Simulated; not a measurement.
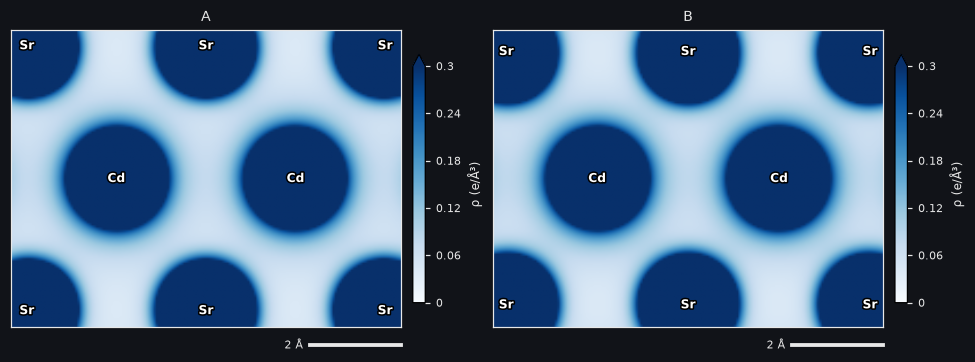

SrCd. The valence charge density (pseudo) of two cells that differ in size and shape, on the (11̄0) plane of each (indices in the axes of the calculation cell), at one length scale and on one colour scale: A has 33.5 Å³ an atom and B 31.1.

Space group P4/mmm.

All numbers below come from DFT PBEsol, scalar-relativistic, plane waves, PAW.

The larger cell:

```
Sr Cd
1.0
     4.12309    0.00000    0.00000
     0.00000    4.12309    0.00000
     0.00000    0.00000    3.94295
Sr Cd
1 1
Direct
  0.50000 0.50000 0.50000
  0.00000 0.00000 0.00000
```

The smaller cell: a = 3.943 Å, b = 3.943 Å, c = 4.003 Å, α = 90.00°, β = 90.00°, γ = 90.00°.

Q: What changes from the larger cell to the smaller?

A: From the larger cell to the smaller, the shortest Sr–Cd contact goes from 3.52 to 3.43 Å, and the density at its midpoint from 0.08 to 0.1 e/Å³; the pressure goes from −1.5 to 0.3 GPa.

Time and hardware: of two timed runs behind this (PBEsol single point; inputs of 2 atoms), the shorter needed 18 s of wall time and the longer 19 s, on one thread of Arm Neoverse V1. The hosts were shared, and the program was a development build.
